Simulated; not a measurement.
AlAs: geometry relaxation (part 1 of 3)

- system: AlAs (slab, 16 atoms in the cell)
- method: DFT PBE+D3(BJ), scalar-relativistic, plane waves, PAW, no spin polarisation

The structure derives from an entry of the Crystallography Open Database. The input holds or restrains some coordinates. It belongs to a series of runs on one base structure; here: clean slab, lower planes held. Figures and captions count atoms from 1; the log counts them from 0 in places.

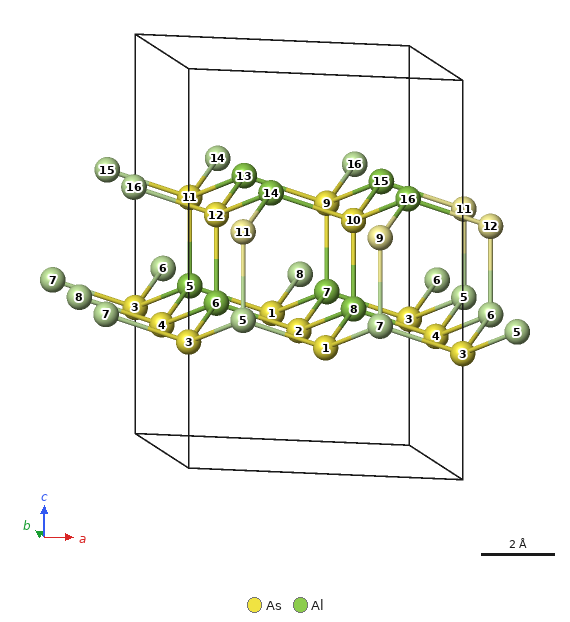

The starting structure (ball-and-stick view of the cell of the calculation, with the vacuum cut short, seen slightly off an axis; neighbours outside the cell are drawn fainter; atoms are numbered from 1 in the order of the input). An atom can appear more than once, as a periodic image. Near neighbours in the periodic cell (some may lie outside the picture): As has 3 Al at 2.45 Å; Al has 4 As at 2.45 Å; As has 4 Al at 2.45 Å; Al has 3 As at 2.45 Å.

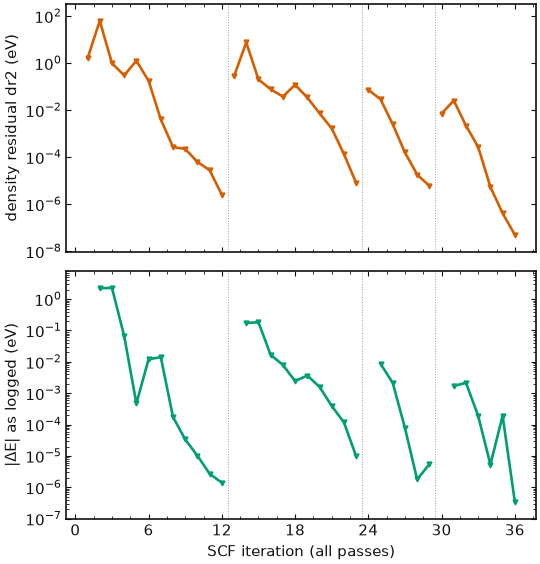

Convergence of the self-consistent field: density residual dr2 and size of the energy change against the SCF iteration. The dotted lines part the SCF passes of the relaxation: geometry steps, rejected trials and re-solves on a re-selected basis. The passes take 12, 11, 6 and 7 iterations.

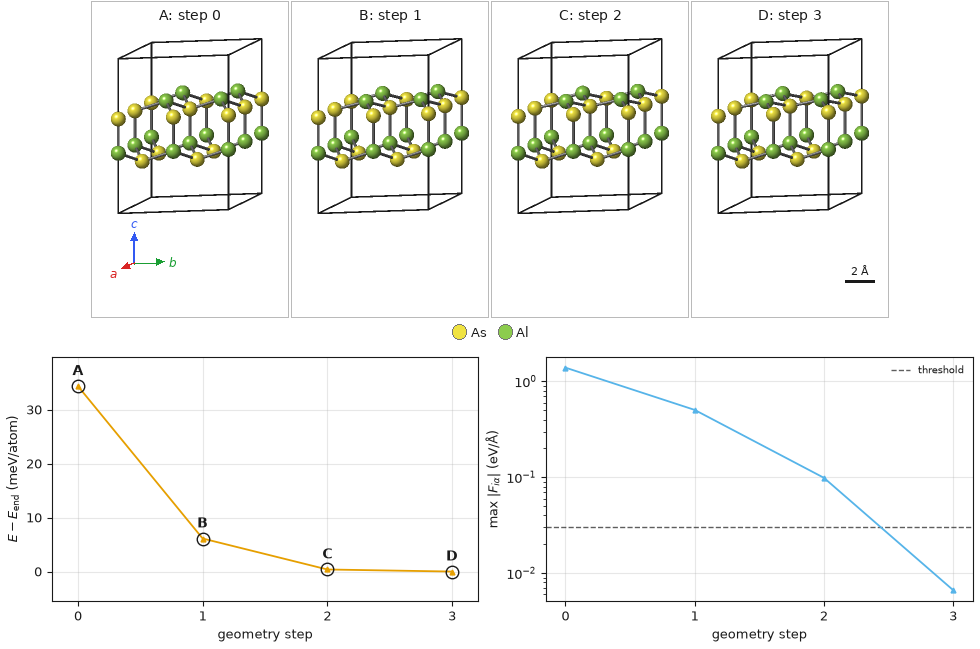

Frames of the restrained relaxation (ball-and-stick view of the cell of the calculation, with the vacuum cut short (origin shifted), seen slightly off an axis) above the curves, on which the letters mark them (the first geometry is step 0 here and step 1 in the log).

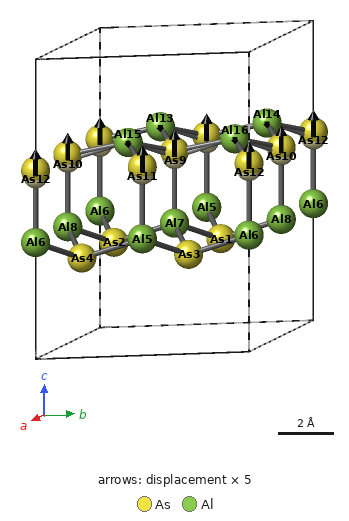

Start (faint) and end (solid) with the displacements as black arrows, magnified 5 times (ball-and-stick view of the cell of the calculation, with the vacuum cut short (origin shifted), seen slightly off an axis). Over 3 geometry steps the energy falls by 34.3 meV per atom. The largest force component left free by the constraints goes from 1.4 to 0.0067 eV/Å. The largest moves, 0.20 Å, are those of As9, As10, As11 and As12. By element the largest moves are As 0.20 Å, Al 0.05 Å. The cell stays as it was. Distances before and after: Al5–As11 2.453 → 2.656 Å, As10–Al14 2.453 → 2.380 Å. Among the angles that change: Al8–As10–Al14 109.5° → 103.7°, Al14–As10–Al15 109.5° → 114.6°, As9–Al13–As11 109.5° → 114.6°. (Atoms are counted from 1 in the order of the input.)

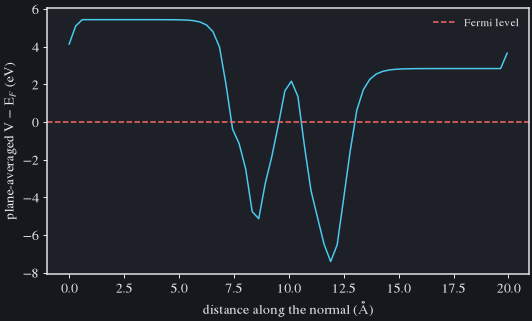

Plane average of the electrostatic potential energy of an electron across the cell, from the Fermi level. The vacuum level lies 2.83 eV above the Fermi level on the upper side and 5.43 eV on the lower.

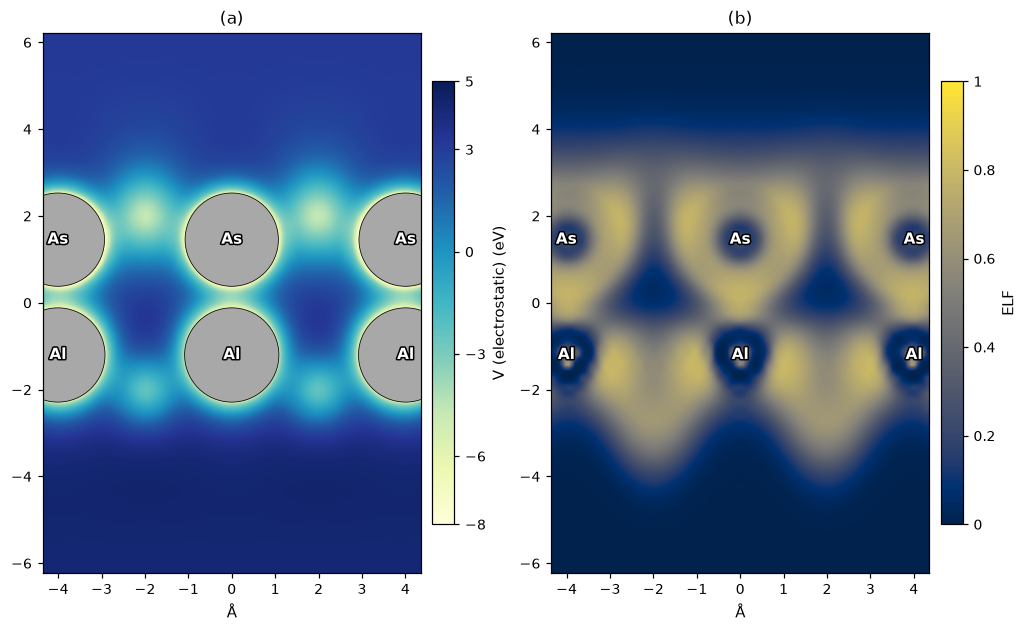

(a) electrostatic potential (local pseudopotential plus Hartree) felt by an electron; (b) ELF on the (100) plane of the calculation cell, a cut from vacuum to vacuum. Grey discs, where drawn, cover atomic cores. Atoms in the plane: Al and As. Al–As (2.66 Å): the ELF peaks at about 0.80 between the atoms, which marks a covalent bond. The plotted fields are those of the smooth pseudo-waves, so they aren't physical inside the PAW spheres.

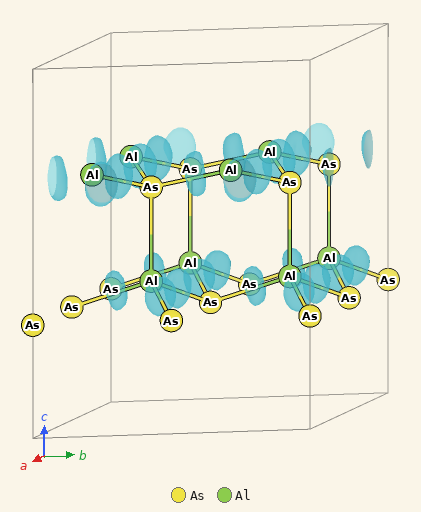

Isosurface of the ELF at 0.85 (cyan), seen slightly off an axis. Only the valence region is drawn (cores and ρ < 0.01 e/Å³ removed). Sticks mark near contacts. Profiles from the grid: Al–As (2.38 Å): the ELF peaks at about 0.90 between the atoms, as expected for localised, shared-pair bonding. Al–As (2.45 Å): the ELF peaks at about 0.90 between the atoms, which marks a shared electron pair.

The input that produced these results follows, with the program's output.

**Input file**
```yaml
crystal:
  lattice:
    - [8.0103882425, 0.0, 0.0]
    - [-4.0051941213, 6.9371997122, 0.0]
    - [0.0, 0.0, 20.0877841325]
  atoms:
    - { symbol: As, position: [0.5, 0.0, 0.3982519897] }
    - { symbol: As, position: [0.5, 0.5, 0.3982519897] }
    - { symbol: As, position: [0.0, 0.0, 0.3982519897] }
    - { symbol: As, position: [0.0, 0.5, 0.3982519897] }
    - { symbol: Al, position: [0.1666666667, 0.8333333333, 0.4389511938] }
    - { symbol: Al, position: [0.1666666667, 0.3333333333, 0.4389511938] }
    - { symbol: Al, position: [0.6666666667, 0.8333333333, 0.4389511938] }
    - { symbol: Al, position: [0.6666666667, 0.3333333333, 0.4389511938] }
    - { symbol: As, position: [0.6666666667, 0.8333333333, 0.5610488062] }
    - { symbol: As, position: [0.6666666667, 0.3333333333, 0.5610488062] }
    - { symbol: As, position: [0.1666666667, 0.8333333333, 0.5610488062] }
    - { symbol: As, position: [0.1666666667, 0.3333333333, 0.5610488062] }
    - { symbol: Al, position: [0.3333333333, 0.6666666667, 0.6017480103] }
    - { symbol: Al, position: [0.3333333333, 0.1666666667, 0.6017480103] }
    - { symbol: Al, position: [0.8333333333, 0.6666666667, 0.6017480103] }
    - { symbol: Al, position: [0.8333333333, 0.1666666667, 0.6017480103] }
basis:
  ecutwfc: 420
kpoints:
  mp_grid: { grid: [2, 2, 1] }
hamiltonian:
  xc: pbe
  dispersion: d3bj
scf:
  occupations: { method: gaussian, width: 0.05 }
output:
  forces: true
  eigenvalues: true
  write_density: true
  write_potential: true
  elf: true
  volumetric_format: npy
relax:
  adjacent_minimum: "off"
  f_tol: 0.03
  max_steps: 70
  constraints: [{ sites: [0, 1, 2, 3, 4, 5, 6, 7] }]
efield:
  axis: 3
  dipole_correction: true
  ramp_width: 0.04
```

Command:
```bash
dft run input.yaml --threads 4 --pin off --max-ram 12288MiB --backend cpu --events-out ev --progress --plain --runs-dir out
```

**Log**
```
Engine: dft, x86_64-unknown-linux-gnu
Pseudopotentials: kind: paw
Pseudopotential: As, paw, valence charge 15, recommended cutoff 420 eV (normal), As.paw
Pseudopotential: Al, paw, valence charge 3, recommended cutoff 420 eV (normal), Al.paw
Functional definition: PBE
  parameter kappa = 0.804
  parameter beta = 0.06672455060314922
  exchange = pbe_x(kappa = kappa, mu = beta*pi^2/3)
  correlation = pbe_c(beta = beta)
Crystal: 16 atoms, lattice volume = 1116.271 Å³
Basis set: ecut = 420 eV, 21889 PW (Γ), exchange–correlation on 108×108×270 points (8 copies of the dense FFT grid, shifted against one another)
Bands: 88, of which v1, the nominal top of the filled ones, is band 72 counted from 1 (71 counted from 0)
Symmetry: 24 space group operations
Space group: P3m1 (ITA 156), of the structure as read, at distance tolerance 1.0e-4 Å
k-points: 2 of 4
Non-local potential: As, projectors of the file, l = 0: 2, l = 1: 2, l = 2: 3, l = 3: 1
Non-local potential: Al, projectors of the file, l = 0: 2, l = 1: 2, l = 2: 1
PAW form: soft (Blöchl's): semilocal exchange-correlation on the pseudo side does not see the compensation charge
PAW one-centre angular grid: As, 590 points (default); XC on 64 Gauss nodes
PAW one-centre angular grid: Al, 110 points (default); XC on 64 Gauss nodes
Initial density: superposition of atomic densities (neutral atoms: chi_scale 0, normalization atom), corrected by the library's trained network
Initial wavefunctions: pseudopotential atomic-orbital guess
Functional: x = pbe(κ = 0.804, μ = 0.2195149727645171), c = pbe(β = 0.06672455060314922)
SCF iter   1: F=—  HF=-43152.092346 eV  |F-HF|=—  |Δ(HF+E_count)|=         —  Δρ=3.02e-3  dr2=1.59e0  ethr=1.77e-3  p=0.616 e·Å  D=9.99e-2 V/Å  ΔV_dip=-2.01 eV  dr2_dipole=6.25e-1  V_vac-E_F(+/−)=3.45/5.46 eV  ⟨swp⟩=8.5  Hψ=733  notcnv=0  defer=4
efield: sawtooth ramp at fractional position 0.9800 (placed from the atoms, in the widest stretch of the axis that holds none; the zero of the levels goes with the place), width 0.0400; the density the first Hamiltonian is built on has a dipole p = 0.616 e·Å; the dipole correction subtracts the counter field D = 9.99e-2 V/Å, which shifts the + side's vacuum level by -2.01 eV against the − side's; the planar-averaged density in the ramp window peaks in size at 7.7e-6 e/Å³
preconditioner: auto → Resta (q_TF=auto, 1.939 Å⁻¹)  ε∞=2.4  [insulator: Δε(μ)=0.541 eV  Ē_g=7.434 eV  σ=0.050 eV  W_gap=1.00  n_scr=150 (ndim 8)  ℏωp=8.9 eV  f_vac=0.603  D(μ)=0.00/eV (n_scr^D=0)  ε∞_Penn≈2.4  vacuum switching on, ρ_ref=4.0e-3 e/Å³]
SCF iter   2: F=—  HF=-43154.306761 eV  |F-HF|=—  |Δ(HF+E_count)|=    2.21e0  Δρ=1.84e-2  dr2=6.25e1  ethr=1.10e-3  p=1.206 e·Å  D=1.96e-1 V/Å  ΔV_dip=-3.93 eV  dr2_dipole=2.74e1  V_vac-E_F(+/−)=2.36/6.29 eV  ⟨swp⟩=3.0  Hψ=252  notcnv=0  defer=20  recentre
preconditioner: auto → LDOS  [insulator: Δε(μ)=0.247 eV  Ē_g=7.139 eV  σ=0.050 eV  W_gap=0.67  n_scr=150 (ndim 8)  ℏωp=8.9 eV  f_vac=0.603  D(μ)=30.85/eV (n_scr^D=212)  ε∞_Penn≈2.6  β→1.0]
SCF iter   3: F=—  HF=-43152.029870 eV  |F-HF|=—  |Δ(HF+E_count)|=    2.28e0  Δρ=2.38e-3  dr2=9.86e-1  ethr=1.10e-3  p=0.648 e·Å  D=1.05e-1 V/Å  ΔV_dip=-2.11 eV  dr2_dipole=3.83e-1  V_vac-E_F(+/−)=3.37/5.48 eV  ⟨swp⟩=3.0  Hψ=245  notcnv=0  defer=8
SCF iter   4: F=—  HF=-43151.963046 eV  |F-HF|=—  |Δ(HF+E_count)|=   6.68e-2  Δρ=1.45e-3  dr2=2.99e-1  ethr=6.84e-4  p=0.704 e·Å  D=1.14e-1 V/Å  ΔV_dip=-2.29 eV  dr2_dipole=1.08e-1  V_vac-E_F(+/−)=3.22/5.51 eV  ⟨swp⟩=1.0  Hψ=178  notcnv=0  defer=10
SCF iter   5: F=—  HF=-43151.962574 eV  |F-HF|=—  |Δ(HF+E_count)|=   4.71e-4  Δρ=2.64e-3  dr2=1.26e0  ethr=2.08e-4  p=0.787 e·Å  D=1.28e-1 V/Å  ΔV_dip=-2.56 eV  dr2_dipole=5.01e-1  V_vac-E_F(+/−)=2.98/5.55 eV  ⟨swp⟩=2.5  Hψ=199  notcnv=0  defer=15  recentre
SCF iter   6: F=—  HF=-43151.950480 eV  |F-HF|=—  |Δ(HF+E_count)|=   1.21e-2  Δρ=1.03e-3  dr2=1.76e-1  ethr=2.08e-4  p=0.712 e·Å  D=1.15e-1 V/Å  ΔV_dip=-2.32 eV  dr2_dipole=6.57e-2  V_vac-E_F(+/−)=3.17/5.49 eV  ⟨swp⟩=2.0  Hψ=218  notcnv=0  defer=18
SCF iter   7: F=—  HF=-43151.936389 eV  |F-HF|=—  |Δ(HF+E_count)|=   1.41e-2  Δρ=2.66e-4  dr2=4.02e-3  ethr=1.22e-4  p=0.742 e·Å  D=1.20e-1 V/Å  ΔV_dip=-2.42 eV  dr2_dipole=9.74e-4  V_vac-E_F(+/−)=3.06/5.48 eV  ⟨swp⟩=1.5  Hψ=161  notcnv=0  defer=18
SCF iter   8: F=—  HF=-43151.936214 eV  |F-HF|=—  |Δ(HF+E_count)|=   1.75e-4  Δρ=9.51e-5  dr2=2.71e-4  ethr=2.79e-6  p=0.745 e·Å  D=1.21e-1 V/Å  ΔV_dip=-2.43 eV  dr2_dipole=9.41e-5  V_vac-E_F(+/−)=3.05/5.48 eV  ⟨swp⟩=2.0  Hψ=196  notcnv=0  defer=18
SCF iter   9: F=—  HF=-43151.936181 eV  |F-HF|=—  |Δ(HF+E_count)|=   3.35e-5  Δρ=4.45e-5  dr2=2.23e-4  ethr=1.88e-7  p=0.742 e·Å  D=1.20e-1 V/Å  ΔV_dip=-2.42 eV  dr2_dipole=6.88e-5  V_vac-E_F(+/−)=3.05/5.47 eV  ⟨swp⟩=2.0  Hψ=218  notcnv=0  defer=18
SCF iter  10: F=—  HF=-43151.936171 eV  |F-HF|=—  |Δ(HF+E_count)|=   1.02e-5  Δρ=2.57e-5  dr2=6.31e-5  ethr=1.55e-7  p=0.742 e·Å  D=1.20e-1 V/Å  ΔV_dip=-2.41 eV  dr2_dipole=1.81e-5  V_vac-E_F(+/−)=3.05/5.47 eV  ⟨swp⟩=1.0  Hψ=158  notcnv=0  defer=18
SCF iter  11: F=—  HF=-43151.936168 eV  |F-HF|=—  |Δ(HF+E_count)|=   2.70e-6  Δρ=1.45e-5  dr2=2.77e-5  ethr=1.56e-8  p=0.741 e·Å  D=1.20e-1 V/Å  ΔV_dip=-2.41 eV  dr2_dipole=9.14e-6  V_vac-E_F(+/−)=3.06/5.47 eV  ⟨swp⟩=23.0  Hψ=1826  notcnv=0
SCF iter  12: F=-43151.936163 eV  HF=-43151.936166 eV  |F-HF|=3.26e-6  |Δ(HF+E_count)|=   1.40e-6  Δρ=4.12e-6  dr2=2.54e-6  ethr=1.56e-8  p=0.741 e·Å  D=1.20e-1 V/Å  ΔV_dip=-2.41 eV  dr2_dipole=8.85e-7  V_vac-E_F(+/−)=3.06/5.47 eV  ⟨swp⟩=11.5  Hψ=1372  notcnv=0
SCF 1 converged in 12 iterations: F = -43151.936163 eV  dr2 = 2.54e-6
  greatest PAW one-centre occupation: 0.999 electrons in one spin orbital (limit 2), on the As atom at site 3 (counted from 0), in its partial waves of l = 2
relax step   1: F+E_penalty+E_count = -43151.93616323 eV  Δ(F+E_penalty+E_count) = +0.000e0 eV  max|allowed force component| = 1.393e0 eV/Å  Δτ_max = 0.0000 Å  (12 SCF iters, dr2 threshold 2.25e-5 eV, accepted)
Initial density: handed on by an earlier stage of this run
Initial wavefunctions: those handed on with the density
iter 1 solved again at ethr=2.20e-4 eV; its pass at ethr=3.10e-3 eV (dr2=3.16e-1 eV) is discarded
```

Timing: a run of the PBE+D3(BJ) relaxation behind this (16 atoms in its input) needed 18 s (wall time) on 4 threads of Arm Neoverse V1, with a peak memory of 1.4 GiB. The host was shared, and the program was a development build.
